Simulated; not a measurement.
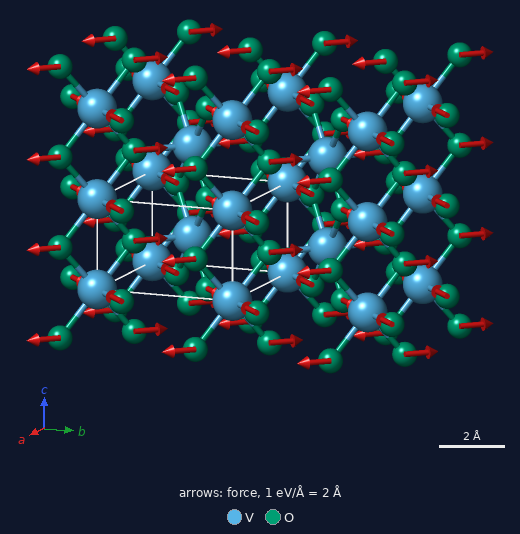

Starting geometry of a crystal of VO2 (set up in P4_2/mnm) with the computed forces as red arrows. Style: ball-and-stick. Shown: the cell of the calculation, repeated 1 × 2 × 2 with one cell outlined, slightly off an axis.

Level of theory: DFT PBE, scalar-relativistic, plane waves, PAW.

The input:
```yaml
crystal:
  lattice:
    - [4.53, 0.0, 0.0]
    - [0.0, 4.53, 0.0]
    - [0.0, 0.0, 2.869]
  atoms:
    - { symbol: V, position: [0.0, 0.0, 0.0], spin: 0.91 }
    - { symbol: V, position: [0.5, 0.5, 0.5], spin: 0.91 }
    - { symbol: O, position: [0.305, 0.305, 0.0] }
    - { symbol: O, position: [0.195, 0.805, 0.5] }
    - { symbol: O, position: [0.695, 0.695, 0.0] }
    - { symbol: O, position: [0.805, 0.195, 0.5] }
basis:
  ecutwfc: 420
kpoints:
  mp_grid: { grid: [8, 8, 12] }
hamiltonian:
  xc: pbe
scf:
  occupations: { method: gaussian, width: 0.1 }
output:
  forces: true
  stress: true
  eigenvalues: true
  populations: true
magnetization:
  spin_polarized: true
relax:
  adjacent_minimum: "off"
  f_tol: 0.005
  max_steps: 80
  cell: { stress_tol: 0.05 }
```

Launched with:
```bash
dft run input.yaml --threads 8 --pin off --max-ram 20480MiB --backend cpu --events-out ev --progress --plain --runs-dir out
```

### What follows when this structure is relaxed?

It isn't relaxed: the largest force vector, on O atoms, is 0.57 eV/Å. The atoms end up moving mostly along the starting forces (cosine between the two patterns 1.00). Over 4 accepted moves (6 points after the start) the energy falls by 9.7 meV per atom. Largest force component: 0.4 eV/Å at the start, under 0.0001 eV/Å at the end. Pressure: 4.50 GPa at the start and 0.01 GPa at the end. The SCF was repeated twice at an unchanged geometry on a basis and grid sized afresh for the cell, which shifted the energy by 0.8 meV per atom at most. The largest moves relative to the cell, 0.032 Å, are those of O3, O4, O5 and O6. O6 goes along [−1 1 0]. V stays in place. The drawn cell changes as follows: a = b 4.530 → 4.584 Å (+1.2 %), c 2.869 → 2.838 Å (−1.1 %); the volume changes by +1.3 %. Some distances before and after: V1–V1 2.869 → 2.838 Å, V1–O4 1.902 → 1.922 Å, V1–O3 1.954 → 1.945 Å. Among the angles between lasting bonds that change: O4–V1–O4 97.9° → 95.2°, V2–O3–V2 97.9° → 95.2°, O4–V1–O6 82.1° → 84.8°. The space group stays P4_2/mnm (No. 136).

The PBE cell relaxation behind this (6 atoms in its input) took 28 s (wall time) on 8 threads of Arm Neoverse V1, with a peak memory of 0.66 GiB. The host was shared, so the time is rough. The program was a development build.
